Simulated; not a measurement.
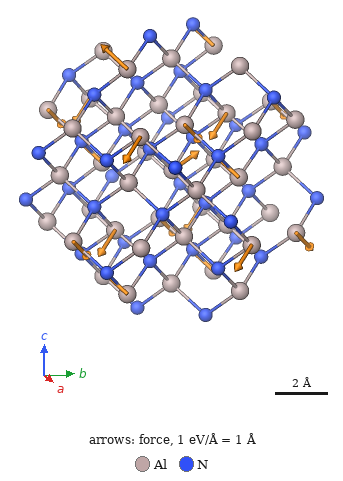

Starting geometry of a defect cell of composition Al$_{8}$N$_{7}$ (cell charge +2) with the computed forces as orange arrows. Style: ball-and-stick. Shown: the atoms within 5.8 Å of the atom that moves most (axes of the conventional cell (4 times the calculation's cell)), slightly off an axis. Lengths and directions refer to the drawn axes.

Case: N vacancy (site c), charge +2, atoms relaxed at the host's cell.

All numbers below come from an electronic-structure code, DFT PBE, scalar-relativistic, plane waves, PAW. Settings: plane-wave cutoff 420 eV; k-point mesh 2 × 2 × 2; occupations gaussian; smearing width 0.01 eV; collinear spin; atoms relaxed in a fixed cell; force threshold 0.025 eV/Å; at most 45 steps.

Question: Is this structure relaxed? If not, where do the atoms go?

Answer: It isn't relaxed: the largest force vector, on Al atoms, is 1.52 eV/Å. The atoms end up moving mostly along the starting forces (cosine between the two patterns 0.99). The largest moves, 0.10 Å, are those of Al atoms. By element the largest moves are Al 0.10 Å, N 0.01 Å. The lattice vectors keep their values. Near-neighbour distances that change, for instance: Al–N 1.893 → 1.870 Å. Among the angles between lasting bonds that change: Al–N–Al 106.0° → 99.7°, N–Al–N 111.2° → 113.9°. After 3 accepted moves (4 points after the start) the energy has fallen by 0.405 eV per cell of the calculation. Largest force component: 0.88 eV/Å at the start, 0.0092 eV/Å at the end. 1 step only repeated the SCF at the same geometry. The run took 5.6 s on 4 threads of Arm Neoverse V2, on a shared host, peak memory 0.47 GiB.

Limits of the set-up: the k-point mesh may be coarse for a cell with partly filled bands; the periodic images lie only 6.2 Å apart, so the values are limited by the cell's size; the cell is charged, on a uniform background, and energies carry no finite-size correction.
